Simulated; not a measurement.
## Two runs on AlGaN2

System: AlGaN2 (P1, 8 atoms in the cell).
Method of the first run: DFT LDA, scalar-relativistic, plane waves, PAW, PAW set soft_1, no spin polarisation.

The structure derives from a Materials Project entry. Text and figures count atoms from 1; the logs count them from 0 in places.

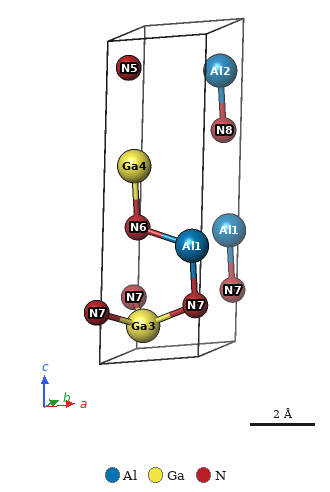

**Figure 1.** The structure (ball-and-stick view of the cell of the calculation, set on other vectors, seen slightly off an axis; atoms are numbered from 1 in the order of the input). An atom can appear more than once, as a periodic image.

**Input file, the first run**
```yaml
crystal:
  lattice:
    - [-3.1189806627, 0.0, 0.0]
    - [-1.5594903314, -2.7011164878, 0.0]
    - [-2.2525971453, -2.1008683794, 10.1058717839]
  atoms:
    - { symbol: Al, position: [-0.1157277413, -0.2700313963, 0.3471832238] }
    - { symbol: Al, position: [-0.2823944079, -0.6589202852, 0.8471832238] }
    - { symbol: Ga, position: [0.6346553961, 0.591973702, 0.0960338117] }
    - { symbol: Ga, position: [0.4679887294, 0.2030848131, 0.5960338117] }
    - { symbol: "N", position: [0.3653643751, -0.0363720136, 0.9039068746] }
    - { symbol: "N", position: [0.5320310418, 0.3525168753, 0.4039068746] }
    - { symbol: "N", position: [-0.053625365, -0.1251258516, 0.1608760949] }
    - { symbol: "N", position: [-0.2202920316, -0.5140147405, 0.6608760949] }
basis:
  ecutwfc: 520.0
kpoints:
  mp_grid: { grid: [8, 8, 3] }
hamiltonian:
  xc: lda
  pseudopotentials: { kind: paw, paw: { folder: soft_1 } }
scf:
  occupations: { method: gaussian, width: 0.05 }
output:
  forces: true
  stress: true
  eigenvalues: true
```

Command:
```bash
dft run input.yaml --threads 2 --pin off --max-ram 4096MiB --backend cpu --events-out ev --progress --plain --runs-dir out
```

Hardware: 2 threads of Arm Neoverse N1, 98 GiB of memory available, shared host.

**Output, shortened to warnings, some set-up lines, iterations and results (the first run)**
```
Warning: [file] the record states the generating functional pbe (its physics header spells it `PBE`), which answers neither for hamiltonian.xc's functional nor for the lda family's — results may be inconsistent (PPs are generated against a specific XC)
Warning: [file] the record states the generating functional pbe (its physics header spells it `PBE`), which answers neither for hamiltonian.xc's functional nor for the lda family's — results may be inconsistent (PPs are generated against a specific XC)
Warning: [file] the record states the generating functional pbe (its physics header spells it `PBE`), which answers neither for hamiltonian.xc's functional nor for the lda family's — results may be inconsistent (PPs are generated against a specific XC)
Basis set: ecut = 520 eV, 2285 PW (Γ)
Symmetry: 1 space group operations
k-points: 98 of 192 (time reversal used)
Initial density: superposition of atomic densities (chi_scale 0.1, normalization cell, long waves kept (reshape's long-wave potential 0.13 eV rms))
[...]
SCF iter   1: F=—  HF=-9947.177932 eV  |F-HF|=—  |Δ(HF+E_count)|=         —  Δρ=1.23e-1  dr2=1.26e1  ethr=3.10e-3  ⟨swp⟩=6.2  Hψ=14050  notcnv=0  defer=4
SCF iter   2: F=—  HF=-9943.854889 eV  |F-HF|=—  |Δ(HF+E_count)|=    3.32e0  Δρ=5.23e-2  dr2=2.21e0  ethr=3.10e-3  ⟨swp⟩=2.5  Hψ=7256  notcnv=0  defer=263
SCF iter   3: F=—  HF=-9943.119160 eV  |F-HF|=—  |Δ(HF+E_count)|=   7.36e-1  Δρ=1.36e-2  dr2=1.12e-1  ethr=3.10e-3  ⟨swp⟩=2.0  Hψ=4766  notcnv=0  defer=263
SCF iter   4: F=—  HF=-9943.092100 eV  |F-HF|=—  |Δ(HF+E_count)|=   2.71e-2  Δρ=5.46e-3  dr2=1.46e-2  ethr=2.15e-4  ⟨swp⟩=2.2  Hψ=7168  notcnv=0  defer=261
SCF iter   5: F=—  HF=-9943.080565 eV  |F-HF|=—  |Δ(HF+E_count)|=   1.15e-2  Δρ=1.58e-3  dr2=1.48e-3  ethr=2.81e-5  ⟨swp⟩=2.0  Hψ=6130  notcnv=0  defer=163
SCF iter   6: F=—  HF=-9943.080853 eV  |F-HF|=—  |Δ(HF+E_count)|=   2.88e-4  Δρ=2.08e-4  dr2=2.88e-5  ethr=2.84e-6  ⟨swp⟩=3.0  Hψ=5861  notcnv=0  defer=163
SCF iter   7: F=—  HF=-9943.080858 eV  |F-HF|=—  |Δ(HF+E_count)|=   5.01e-6  Δρ=6.34e-5  dr2=3.40e-6  ethr=5.54e-8  ⟨swp⟩=2.0  Hψ=5489  notcnv=0  defer=163
SCF iter   8: F=—  HF=-9943.080860 eV  |F-HF|=—  |Δ(HF+E_count)|=   1.56e-6  Δρ=4.38e-5  dr2=1.04e-6  ethr=6.54e-9  ⟨swp⟩=2.0  Hψ=5618  notcnv=0  defer=163
SCF iter   9: F=—  HF=-9943.080859 eV  |F-HF|=—  |Δ(HF+E_count)|=   1.17e-6  Δρ=1.09e-5  dr2=1.05e-7  ethr=2.00e-9  ⟨swp⟩=2.0  Hψ=5551  notcnv=0  defer=163
SCF iter  10: F=-9943.080859 eV  HF=-9943.080859 eV  |F-HF|=6.60e-10  |Δ(HF+E_count)|=   4.02e-8  Δρ=2.77e-6  dr2=8.59e-9  ethr=1.92e-10  ⟨swp⟩=10.5  Hψ=13758  notcnv=0
SCF 1 converged in 10 iterations: F = -9943.080859 eV  dr2 = 8.59e-9
SCF converged after 10 iterations
Free energy (F): -9943.080859 eV
Harris-Foulkes:  -9943.080859 eV  (|F-HF|=6.60e-10)
Internal energy: -9943.080859 eV  (E = F + TS)
E sigma→0 (E₀):  -9943.080859 eV
Fermi energy:    10.013801 eV
--- Per-component energies (eV) ---
  E_band       = 0.578376
  E_kinetic    = 795.513431
  E_local      = -3959.323753  (includes V_loc(G=0)·N_el)
  E_nonlocal   = -9.498726
  E_hartree    = 2290.664558
  E_xc         = -439.382238
  E_vxc        = -475.845353  (∫ρ·V_xc dr)
  E_paw        = -5208.221214  (= ΣΔE_a)
  E_vpaw       = -931.594885  (= ΣTr[D̂ρ^β])
  E_aug_tail   = -0.000133  (compensation charges beyond the density's cutoff)
  E_ewald      = -3416.721355
  E_core_change = 3.888572  (= ΣΔE_core)
  E_smearing   = -0.000000  (= −TS)
  E_closure    = -0.000000  (closes the sum)
  Σ components = -9943.080859   (vs F -9943.080859, Δ=0.00e0)
--- Forces (eV/Å), atoms counted from 1 ---
  atom   1  Al     0.07892520    -0.03913446     0.23527290
  atom   2  Al     0.12079269     0.07059865    -0.22416265
  atom   3  Ga     0.62170443    -0.67844091    -0.45377696
  atom   4  Ga    -0.01590474     0.01479875     0.16989971
  atom   5  N     -1.26101995     0.82063999     0.34911968
  atom   6  N      0.00769288     0.00112746    -0.15404489
  atom   7  N      0.51257338    -0.22214486     0.25428443
  atom   8  N     -0.06477025     0.03256011    -0.17660300
  max |Σ_I F_I| component: 1.08e-5 eV/Å
--- Stress (GPa, compression-positive) ---
       -1.860882       1.316131       5.849863
        1.316130      -2.824927      -4.183579
        5.849863      -4.183581       1.247106
  P = ⅓ Tr σ = -1.1462 GPa (-11.462 kbar)
```

The input of the second run differs as follows (lines with − go, lines with + come):
```diff
-basis:
-  ecutwfc: 520.0
-  mp_grid: { grid: [8, 8, 3] }
+  mp_grid: { grid: [8, 8, 3], shift: [0.5, 0.5, 0.5] }
```

Predict how the results change.

The free energy of the second run is 2.0 meV per atom higher, the joint effect of these numerical settings. The gap on the mesh goes from 2.63 to 2.97 eV. The SCF takes 9 iterations against 10. The irreducible k-points go from 98 to 96. The plane waves at Γ go from 2285 to 1651.

**Output, shortened to warnings, some set-up lines, iterations and results (the second run)**
```
Warning: [file] the record states the generating functional pbe (its physics header spells it `PBE`), which answers neither for hamiltonian.xc's functional nor for the lda family's — results may be inconsistent (PPs are generated against a specific XC)
Warning: [file] the record states the generating functional pbe (its physics header spells it `PBE`), which answers neither for hamiltonian.xc's functional nor for the lda family's — results may be inconsistent (PPs are generated against a specific XC)
Warning: [file] the record states the generating functional pbe (its physics header spells it `PBE`), which answers neither for hamiltonian.xc's functional nor for the lda family's — results may be inconsistent (PPs are generated against a specific XC)
Basis set: ecut = 420 eV, 1651 PW (Γ)
Symmetry: 1 space group operations
k-points: 96 of 192 (time reversal used)
Initial density: superposition of atomic densities (chi_scale 0.1, normalization cell, long waves kept (reshape's long-wave potential 0.13 eV rms))
[...]
SCF iter   1: F=—  HF=-9947.157734 eV  |F-HF|=—  |Δ(HF+E_count)|=         —  Δρ=1.22e-1  dr2=1.26e1  ethr=3.10e-3  ⟨swp⟩=6.1  Hψ=13636  notcnv=0  defer=10
SCF iter   2: F=—  HF=-9943.840104 eV  |F-HF|=—  |Δ(HF+E_count)|=    3.32e0  Δρ=5.22e-2  dr2=2.21e0  ethr=3.10e-3  ⟨swp⟩=2.3  Hψ=7068  notcnv=0  defer=258
SCF iter   3: F=—  HF=-9943.103850 eV  |F-HF|=—  |Δ(HF+E_count)|=   7.36e-1  Δρ=1.37e-2  dr2=1.13e-1  ethr=3.10e-3  ⟨swp⟩=2.0  Hψ=4668  notcnv=0  defer=258
SCF iter   4: F=—  HF=-9943.076270 eV  |F-HF|=—  |Δ(HF+E_count)|=   2.76e-2  Δρ=5.44e-3  dr2=1.45e-2  ethr=2.17e-4  ⟨swp⟩=2.2  Hψ=7020  notcnv=0  defer=264
SCF iter   5: F=—  HF=-9943.064756 eV  |F-HF|=—  |Δ(HF+E_count)|=   1.15e-2  Δρ=1.54e-3  dr2=1.42e-3  ethr=2.79e-5  ⟨swp⟩=2.0  Hψ=5988  notcnv=0  defer=168
SCF iter   6: F=—  HF=-9943.065045 eV  |F-HF|=—  |Δ(HF+E_count)|=   2.89e-4  Δρ=2.05e-4  dr2=2.78e-5  ethr=2.74e-6  ⟨swp⟩=2.9  Hψ=5657  notcnv=0  defer=168
SCF iter   7: F=—  HF=-9943.065049 eV  |F-HF|=—  |Δ(HF+E_count)|=   3.31e-6  Δρ=6.04e-5  dr2=3.13e-6  ethr=5.34e-8  ⟨swp⟩=2.1  Hψ=5391  notcnv=0  defer=168
SCF iter   8: F=—  HF=-9943.065050 eV  |F-HF|=—  |Δ(HF+E_count)|=   1.27e-6  Δρ=4.09e-5  dr2=9.00e-7  ethr=6.02e-9  ⟨swp⟩=2.0  Hψ=5493  notcnv=0  defer=168
SCF iter   9: F=-9943.065049 eV  HF=-9943.065049 eV  |F-HF|=1.28e-7  |Δ(HF+E_count)|=   9.84e-7  Δρ=1.03e-5  dr2=9.42e-8  ethr=1.92e-10  ⟨swp⟩=9.1  Hψ=15303  notcnv=0
SCF 1 converged in 9 iterations: F = -9943.065049 eV  dr2 = 9.42e-8
SCF converged after 9 iterations
Free energy (F): -9943.065049 eV
Harris-Foulkes:  -9943.065049 eV  (|F-HF|=1.28e-7)
Internal energy: -9943.065049 eV  (E = F + TS)
E sigma→0 (E₀):  -9943.065049 eV
Fermi energy:    10.181939 eV
--- Per-component energies (eV) ---
  E_band       = 0.608228
  E_kinetic    = 795.966763
  E_local      = -3959.110561  (includes V_loc(G=0)·N_el)
  E_nonlocal   = -10.186023
  E_hartree    = 2290.345438
  E_xc         = -439.492202
  E_vxc        = -475.989395  (∫ρ·V_xc dr)
  E_paw        = -5207.758564  (= ΣΔE_a)
  E_vpaw       = -930.755713  (= ΣTr[D̂ρ^β])
  E_aug_tail   = 0.002883  (compensation charges beyond the density's cutoff)
  E_ewald      = -3416.721355
  E_core_change = 3.888572  (= ΣΔE_core)
  E_smearing   = -0.000000  (= −TS)
  E_closure    = -0.000000  (closes the sum)
  Σ components = -9943.065049   (vs F -9943.065049, Δ=0.00e0)
--- Forces (eV/Å), atoms counted from 1 ---
  atom   1  Al     0.07882724    -0.03918697     0.23537241
  atom   2  Al     0.12078328     0.07058726    -0.22384936
  atom   3  Ga     0.62189237    -0.67870231    -0.45465344
  atom   4  Ga    -0.01583749     0.01482846     0.16925863
  atom   5  N     -1.26127399     0.82103499     0.34889982
  atom   6  N      0.00781397     0.00122385    -0.15499244
  atom   7  N      0.51263728    -0.22226490     0.25516438
  atom   8  N     -0.06486306     0.03249472    -0.17520273
  max |Σ_I F_I| component: 2.04e-5 eV/Å
--- Stress (GPa, compression-positive) ---
       -1.864544       1.311409       5.850958
        1.311408      -2.823523      -4.185324
        5.850957      -4.185326       1.245533
  P = ⅓ Tr σ = -1.1475 GPa (-11.475 kbar)
```

**The two runs side by side**

| quantity | the first run | the second run |
| --- | --- | --- |
| outcome | converged | converged |
| free energy per atom (eV) | −1242.8851 | −1242.8831 |
| gap on the mesh (eV) | 2.63 | 2.97 |
| pressure (GPa) | −1.15 | −1.15 |
| largest force (eV/Å) | 1.545 | 1.545 |
| SCF iterations | 10 | 9 |
| irreducible k-points | 98 | 96 |
| plane waves at Γ | 2285 | 1651 |
| wall time (shared host) | 39 s | 28 s |

For both runs: Warnings: the PAW datasets were made with another functional.
